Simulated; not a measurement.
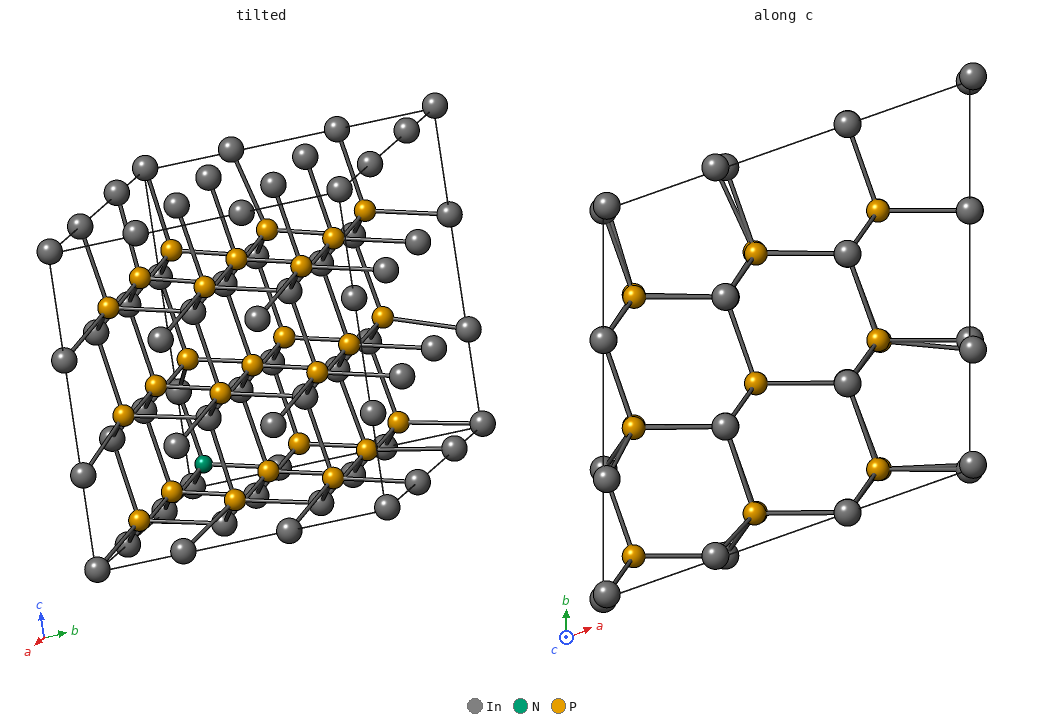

Shown here is a ball-and-stick view of the crystal, taken slightly off an axis and along the c axis. The simulation cell is drawn as a box.

- It has the composition In₂₇P₂₆N.
- Space group: F-43m (No. 216). Lattice: face-centred cubic.
- One cell contains 27 In, 26 P, 1 N, 54 atoms in all.
- N is surrounded by four In in a tetrahedral arrangement. About every P there are four In in a tetrahedral arrangement.
- By contacts within bonding range, the coordination numbers are In 4.
- The bonds build a three-dimensional framework.

Its origin is a structure as deposited in the Crystallography Open Database, repeated into a supercell with a point defect put in. The atoms were relaxed in a fixed cell with the program, DFT, PBE, plane-wave PAW, scalar-relativistic, frozen cores.

The run behind this (54 atoms in its input) took 6.6 min (wall time) on 4 threads of Arm Neoverse V1, with a peak memory of 6.4 GiB. The host was shared with other jobs. The program was a development build.
